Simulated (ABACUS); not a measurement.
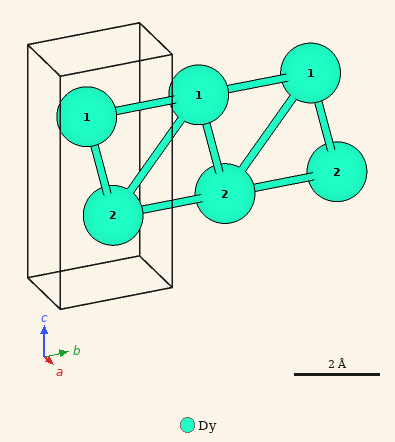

Figure 1. The input geometry (ball-and-stick view of the cell of the calculation, repeated 1 × 3 × 1, seen slightly off an axis; atoms are numbered from 1 in the order of the input). Near neighbours in the crystal (not all of them lie inside the picture): Dy has 12 Dy at 3.50 to 3.59 Å.

Electronic-structure run of Dy (part 1 of 2)

- system: Dy (P6₃/mmc, 2 atoms in the cell)
- method: Kohn-Sham DFT of a periodic cell, HCTH407, PseudoDojo NC SR 0.4.1 PBE standard, lanthanides 3+ (f in core), no spin polarisation (ABACUS 3.10.1)

The structure derives from an entry of the Crystallography Open Database.

Output:
```
ABACUS v3.10.1

               Atomic-orbital Based Ab-initio Computation at UStc

 ------------------------------------------------------------------------------------

 READING GENERAL INFORMATION
                           global_out_dir = OUT.Dy/
                           global_in_card = INPUT
                               pseudo_dir = ./
                              orbital_dir =
                                    DSIZE = 4
                                    GSIZE = 1

 READING UNITCELL INFORMATION
                                    ntype = 1
                  lattice constant (Bohr) = 1.88973
              lattice constant (Angstrom) = 1

 READING ATOM TYPE 1
                               atom label = Dy
                      L=0, number of zeta = 1
                      L=1, number of zeta = 1
                      L=2, number of zeta = 1
             number of atom for this type = 2

                        TOTAL ATOM NUMBER = 2
DIRECT COORDINATES
    atom                   x                   y                   z     mag                  vx                  vy                  vz
taud_Dy1            0.6666666667        0.3333333333        0.7500000000  0.0000        0.0000000000        0.0000000000        0.0000000000
taud_Dy2            0.3333333333        0.6666666667        0.2500000000  0.0000        0.0000000000        0.0000000000        0.0000000000

                          Volume (Bohr^3) = 425.446
                             Volume (A^3) = 63.0446

 Lattice vectors: (Cartesian coordinate: in unit of a_0)
              +3.5903                  +0                  +0
             -1.79515            +3.10929                  +0
                   +0                  +0             +5.6475
 Reciprocal vectors: (Cartesian coordinate: in unit of 2 pi/a_0)
            +0.278528           +0.160808                  -0
                   -0           +0.321617                  -0
                   +0                  -0           +0.177069
 The esolver type has been set to : ksdft_pw

                PAO radial cut off (Bohr) = 10

 Read in pseudopotential file is Dy.upf
                     pseudopotential type = NC
          exchange-correlation functional = PBE
                 nonlocal core correction = 1
                        valence electrons = 11
                                     lmax = 3
                           number of zeta = 4
                     number of projectors = 7
                           L of projector = 0
                           L of projector = 0
                           L of projector = 1
                           L of projector = 1
                           L of projector = 2
                           L of projector = 2
                           L of projector = 3
 XC functional updated to : GGA_XC_HCTH_407
          exchange-correlation functional = GGA_XC_HCTH_407
     initial pseudo atomic orbital number = 20

 SETUP THE ELECTRONS NUMBER
            electron number of element Dy = 11
      total electron number of element Dy = 22
            AUTOSET number of electrons:  = 22
                           occupied bands = 11
                                   NBANDS = 21
                                   NLOCAL = 18

 SETUP THE PLANE WAVE BASIS
 energy cutoff for charge/potential (unit:Ry) = 188
            fft grid for charge/potential = [ 30, 30, 48 ]
                        fft grid division = [ 1, 1, 1 ]
        big fft grid for charge/potential = [ 30, 30, 48 ]
                                     nbxx = 10800
                                     nrxx = 10800

 SETUP PLANE WAVES FOR CHARGE/POTENTIAL
                    number of plane waves = 18581
                         number of sticks = 595

 PARALLEL PW FOR CHARGE/POTENTIAL
     PROC   COLUMNS(POT)             PW
        1            149           4645
        2            149           4647
        3            149           4647
        4            148           4642
 --------------- sum -------------------
        4            595          18581
                            number of |g| = 895
                                  max |g| = 16.9998
                                  min |g| = 0.103437

----------- Double Check Mixing Parameters Begin ------------
mixing_type: broyden
mixing_beta: 0.7
mixing_gg0: 1
mixing_gg0_min: 0.1
mixing_ndim: 8
----------- Double Check Mixing Parameters End ------------

 LATTICE VECTORS: (CARTESIAN COORDINATE: IN UNIT OF A0)
              +3.5903                  +0                  +0
             -1.79515            +3.10929                  +0
                   +0                  +0             +5.6475
                       right hand lattice = 1
                                   NORM_A = 3.5903
                                   NORM_B = 3.5903
                                   NORM_C = 5.6475
                           ALPHA (DEGREE) = 90
                           BETA  (DEGREE) = 90
                           GAMMA (DEGREE) = 120

 The lattice vectors have been changed (STRU_SIMPLE.cif)

(for optimal symmetric configuration:)
                             BRAVAIS TYPE = 4
                     BRAVAIS LATTICE NAME = 04. Hexagonal cell
                                    ibrav = 4
                                    IBRAV = 4
                                  BRAVAIS = HEXAGONAL CELL
                       LATTICE CONSTANT A = 3.5903
                                C/A RATIO = 1.57299
Original cell was already a primitive cell.
                        ROTATION MATRICES = 24
              PURE POINT GROUP OPERATIONS = 12
                   SPACE GROUP OPERATIONS = 24
                                       C2 = 3
                                       C3 = 2
                                       C4 = 0
                                       C6 = 0
                                       S1 = 3
                                       S3 = 0
                                       S4 = 0
                                       S6 = 2
                              POINT GROUP = D_3d
                                       C2 = 7
                                       C3 = 2
                                       C4 = 0
                                       C6 = 2
                                       S1 = 7
                                       S3 = 2
                                       S4 = 0
                                       S6 = 2
               POINT GROUP IN SPACE GROUP = D_6h

 SETUP K-POINTS
                                    nspin = 1
                   Input type of k points = Monkhorst-Pack(Gamma)
                                   nkstot = 196
                       right hand lattice = 1
(for reciprocal lattice: )
                             BRAVAIS TYPE = 4
                     BRAVAIS LATTICE NAME = 04. Hexagonal cell
                                    ibrav = 4
                       right hand lattice = 1
(for k-lattice: )
                             BRAVAIS TYPE = 4
                     BRAVAIS LATTICE NAME = 04. Hexagonal cell
                                    ibrav = 4
                       right hand lattice = 1
                        ROTATION MATRICES = 24
                               nkstot_ibz = 24
K-POINTS REDUCTION ACCORDING TO SYMMETRY
     IBZ    DIRECT_X    DIRECT_Y    DIRECT_Z  WEIGHT  ibz2bz
       1  0.00000000  0.00000000  0.00000000  0.0051       0
       2 -0.14285714  0.14285714  0.00000000  0.0306       1
       3 -0.28571429  0.28571429  0.00000000  0.0306       2
       4 -0.42857143  0.42857143  0.00000000  0.0306       3
       5 -0.14285714  0.28571429  0.00000000  0.0306       8
       6 -0.28571429  0.42857143  0.00000000  0.0612       9
       7  0.42857143  0.42857143  0.00000000  0.0306      10
       8  0.42857143  0.28571429  0.00000000  0.0306      16
       9  0.00000000  0.00000000  0.25000000  0.0102      49
      10 -0.14285714  0.14285714  0.25000000  0.0612      50
      11 -0.28571429  0.28571429  0.25000000  0.0612      51
      12 -0.42857143  0.42857143  0.25000000  0.0612      52
      13 -0.14285714  0.28571429  0.25000000  0.0612      57
      14 -0.28571429  0.42857143  0.25000000  0.1224      58
      15  0.42857143  0.42857143  0.25000000  0.0612      59
      16  0.42857143  0.28571429  0.25000000  0.0612      65
      17  0.00000000  0.00000000  0.50000000  0.0051      98
      18 -0.14285714  0.14285714  0.50000000  0.0306      99
      19 -0.28571429  0.28571429  0.50000000  0.0306     100
      20 -0.42857143  0.42857143  0.50000000  0.0306     101
      21 -0.14285714  0.28571429  0.50000000  0.0306     106
      22 -0.28571429  0.42857143  0.50000000  0.0612     107
      23  0.42857143  0.42857143  0.50000000  0.0306     108
      24  0.42857143  0.28571429  0.50000000  0.0306     114

                               nkstot now = 24
[... K-POINTS DIRECT COORDINATES: 24 rows ...]

           k-point number in this process = 24
       minimum distributed K point number = 24
[... stars of the k points ...]

[... K-POINTS CARTESIAN COORDINATES: 24 rows ...]

[... K-POINTS DIRECT COORDINATES: 24 rows ...]

 SETUP PLANE WAVES FOR WAVE FUNCTIONS
     energy cutoff for wavefunc (unit:Ry) = 47
              fft grid for wave functions = [ 30, 30, 48 ]
                    number of plane waves = 3321
                         number of sticks = 187

 PARALLEL PW FOR WAVE FUNCTIONS
     PROC   COLUMNS(POT)             PW
        1             47            833
        2             47            833
        3             46            826
        4             47            829
 --------------- sum -------------------
        4            187           3321

 SETUP NONLOCAL PSEUDOPOTENTIALS IN PLANE WAVE BASIS
 Dy non-local projectors:
 projector 1 L=0
 projector 2 L=0
 projector 3 L=1
 projector 4 L=1
 projector 5 L=2
 projector 6 L=2
 projector 7 L=3
      TOTAL NUMBER OF NONLOCAL PROJECTORS = 50

 Init Non-Local PseudoPotential table :
 Init Non-Local-Pseudopotential done.

                                     npwx = 592

 Make real space PAO into reciprocal space.
       max mesh points in Pseudopotential = 1001
     dq(describe PAO in reciprocal space) = 0.01
                                    max q = 827

 number of pseudo atomic orbitals for Dy is 4
WARNING: norm of atomic wavefunction # 3 of atomic type Dy is 0.999373, renormalized
WARNING: norm of atomic wavefunction # 4 of atomic type Dy is 0.999281, renormalized

 -------------------------------------------
 SELF-CONSISTENT
 -------------------------------------------
                                 init_chg = atomic

 PW ALGORITHM --------------- ION=   1  ELEC=   1--------------------------------
 Notice: Threshold on eigenvalues was too large.
 hsover_error=0.22 > DRHO=0.0102144
 Origin diag ethr = 0.01
 New diag ethr = 4.64292e-05

 Density error is 0.011290377198
                          Error Threshold = 4.64291610355e-05
----------------------------------------------------------
     Energy           Rydberg                 eV
----------------------------------------------------------
 E_KohnSham     -175.1118275818      -2382.5186423054
 E_Harris       -175.5053739204      -2387.8731149375
 E_Fermi        0.7454998994         10.1430464909
----------------------------------------------------------

 PW ALGORITHM --------------- ION=   1  ELEC=   2--------------------------------

 Density error is 0.00177753553873
                          Error Threshold = 5.13198963544e-05
----------------------------------------------------------
     Energy           Rydberg                 eV
----------------------------------------------------------
 E_KohnSham     -175.1182570682      -2382.6061199569
 E_Harris       -175.2333946219      -2384.1726467410
 E_Fermi        0.7449375623         10.1353955010
----------------------------------------------------------

 PW ALGORITHM --------------- ION=   1  ELEC=   3--------------------------------

 Density error is 0.000334911702623
                          Error Threshold = 8.07970699424e-06
----------------------------------------------------------
     Energy           Rydberg                 eV
----------------------------------------------------------
 E_KohnSham     -175.1204580808      -2382.6360662696
 E_Harris       -175.1411767502      -2382.9179582272
 E_Fermi        0.7414170872         10.0874969806
----------------------------------------------------------

 PW ALGORITHM --------------- ION=   1  ELEC=   4--------------------------------

 Density error is 3.83376459556e-05
                          Error Threshold = 1.52232592101e-06
----------------------------------------------------------
     Energy           Rydberg                 eV
----------------------------------------------------------
 E_KohnSham     -175.1229029798      -2382.6693308259
 E_Harris       -175.1298425354      -2382.7637483240
 E_Fermi        0.7427346019         10.1054226874
----------------------------------------------------------

 PW ALGORITHM --------------- ION=   1  ELEC=   5--------------------------------

 Density error is 8.32343916004e-06
                          Error Threshold = 1.74262027071e-07
----------------------------------------------------------
     Energy           Rydberg                 eV
----------------------------------------------------------
 E_KohnSham     -175.1231176098      -2382.6722510181
 E_Harris       -175.1349535552      -2382.8332873159
 E_Fermi        0.7420006991         10.0954374279
----------------------------------------------------------

 PW ALGORITHM --------------- ION=   1  ELEC=   6--------------------------------

 Density error is 8.68648614036e-07
                          Error Threshold = 3.78338143638e-08
----------------------------------------------------------
     Energy           Rydberg                 eV
```

Timing: the HCTH407 band structure behind this (2 atoms in its input) took 8 s of wall time on 4 MPI ranks of Intel Xeon Platinum 8375C (Ice Lake). The host was shared with other jobs.
